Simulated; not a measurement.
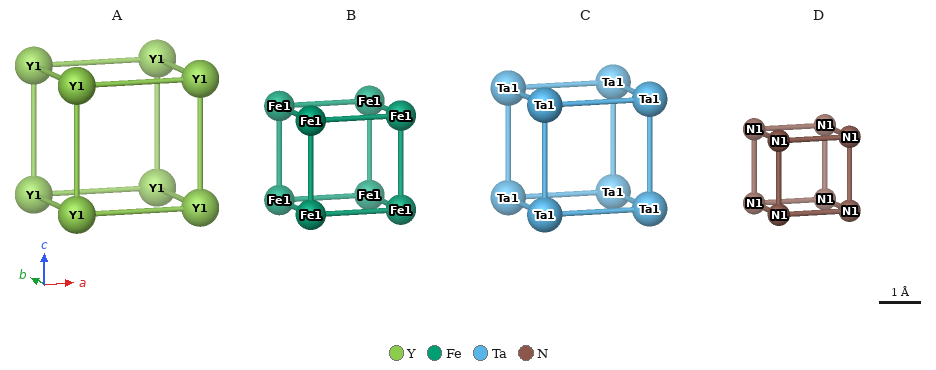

One structure type (space group Pm-3m for the parent) with different elements on its sites, each relaxed in cell and atoms to zero pressure (within 0.1 GPa). Style: ball-and-stick. Shown: the cell of the calculation, slightly off an axis.

These are results of DFT PBEsol, scalar-relativistic, plane waves, PAW, not measurements. Settings: plane-wave cutoff 420 eV; occupations gaussian; smearing width 0.1 eV. The k-mesh is chosen for each cell (14×14×14, 18×18×18, 16×16×16, 22×22×22). Spin polarisation is switched on in some of the runs only.

Give the formulas, and rank the crystals by volume per atom, smallest first.

D = N (6.1 Å³), B = Fe (12.6 Å³), C = Ta (19.9 Å³), A = Y (32.5 Å³).

Run times: 4 of the runs behind this (PBEsol cell relaxation) took 7.2 to 34 s of wall time each, on one thread of Arm Neoverse V1. The hosts were shared, and the program was a development build.
